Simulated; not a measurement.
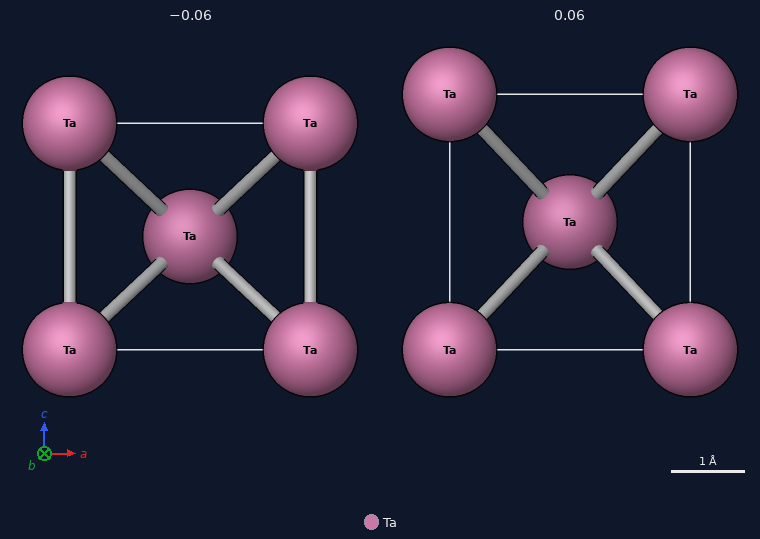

Solid Ta (set up in Im-3m), under strain along c alone (the other axes held, atoms fixed by symmetry), with energies (extrapolated to zero smearing) counted from the relaxed crystal, which is the row at zero. The picture shows the first and the last member. A ball-and-stick model of the cell of the calculation, seen along the b axis.

Computed with an electronic-structure code: DFT PBE, scalar-relativistic, plane waves, PAW. (plane-wave cutoff 420 eV; k-point mesh 16 × 16 × 16; occupations gaussian; smearing width 0.1 eV; no spin polarisation)

```json
{"strain": "−0.06", "energy (meV/atom)": "61.15", "a (Å)": "3.319", "c (Å)": "3.120"}
{"strain": "−0.04", "energy (meV/atom)": "26.34", "a (Å)": "3.319", "c (Å)": "3.186"}
{"strain": "−0.02", "energy (meV/atom)": "6.22", "a (Å)": "3.319", "c (Å)": "3.253"}
{"strain": "0.0", "energy (meV/atom)": "0.00", "a (Å)": "3.319", "c (Å)": "3.319"}
{"strain": "0.02", "energy (meV/atom)": "5.53", "a (Å)": "3.319", "c (Å)": "3.385"}
{"strain": "0.04", "energy (meV/atom)": "?", "a (Å)": "?", "c (Å)": "?"}
{"strain": "0.06", "energy (meV/atom)": "46.78", "a (Å)": "3.319", "c (Å)": "3.518"}
```

**Fill in the missing row.**

A parabola through three neighbouring rows (0.0, 0.02, 0.06) gives, with Lagrange weights, (−0.3333)(0.00) + (1.0000)(5.53) + (0.3333)(46.78) = 21.12 meV/atom. The calculation gives 21.39 meV/atom (a = 3.319 Å, c = 3.452 Å). The estimate is 0.27 meV/atom too low. From the first member to the last: Ta–Ta 3.120 → 3.518 Å, Ta–Ta 2.818 → 2.933 Å.

The whole series:

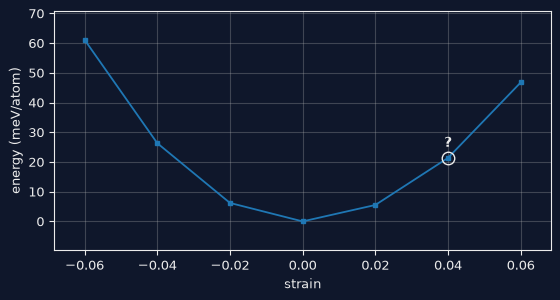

Timing: 7 of the runs behind this (PBE single point; inputs of 2 atoms) took 2.4 to 19 s of wall time each (median 11 s), on one thread of AMD EPYC 7R43 (Zen 3) or Intel Xeon 6975P-C (Granite Rapids). Launch command: `dft run input.yaml --threads 1 --pin off --max-ram 2560MiB --backend cpu --events-out ev --progress --plain --runs-dir out`. The hosts were shared with other jobs. The program was a development build.
